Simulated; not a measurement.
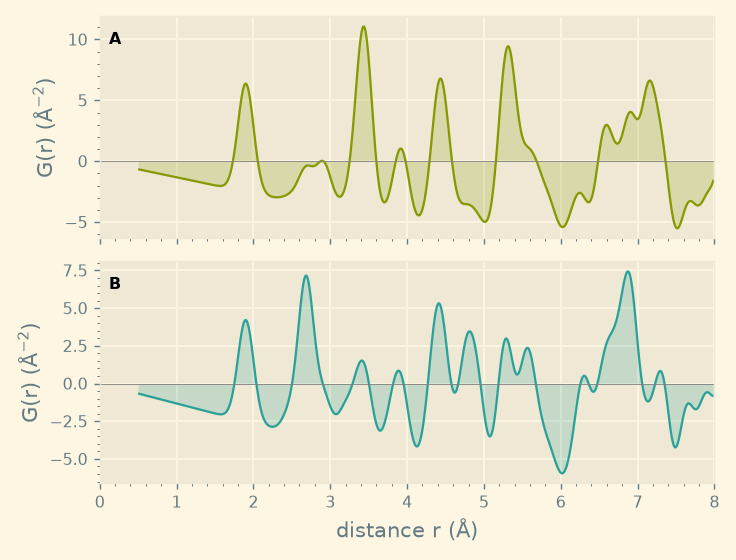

Two calculated pair distribution functions of the same structure of CrO₂, one with X-ray weights (atomic numbers) and one with neutron weights (tabulated coherent scattering lengths, natural isotope mix where the element has one), both with peak width σ = 0.10 Å. It is based on the input geometry of an electronic-structure calculation (not necessarily at equilibrium).

```cif
data_structure
_symmetry_space_group_name_H-M 'P4_2/mnm'
_symmetry_Int_Tables_number 136
_cell_length_a 4.4210
_cell_length_b 4.4210
_cell_length_c 2.9170
_cell_angle_alpha 90.000
_cell_angle_beta 90.000
_cell_angle_gamma 90.000
_cell_volume 57.01
loop_
_atom_site_label
_atom_site_type_symbol
_atom_site_symmetry_multiplicity
_atom_site_Wyckoff_symbol
_atom_site_fract_x
_atom_site_fract_y
_atom_site_fract_z
_atom_site_occupancy
Cr1 Cr 2 a 0.00000 0.00000 0.00000 1
O1 O 4 f 0.30100 0.30100 0.00000 1
```

> Which curve is the neutron PDF?

Curve B is the neutron PDF and A the X-ray PDF. The weight that changes most is that of O–O (first at 2.49 Å): 0.16 for X-rays, 0.58 for neutrons.

> Give the weight with which each partial g(r) enters the total (Faber–Ziman weights, summing to 1).

```tsv
pair	X-ray	neutron
Cr–Cr	0.36	0.06
Cr–O	0.48	0.36
O–O	0.16	0.58
```

Scattering lengths used: Cr 3.63 fm, O 5.80 fm.

Cost: the run behind this (6 atoms in its input) took 6.4 s on 2 threads (processor not recorded). The program was a development build.
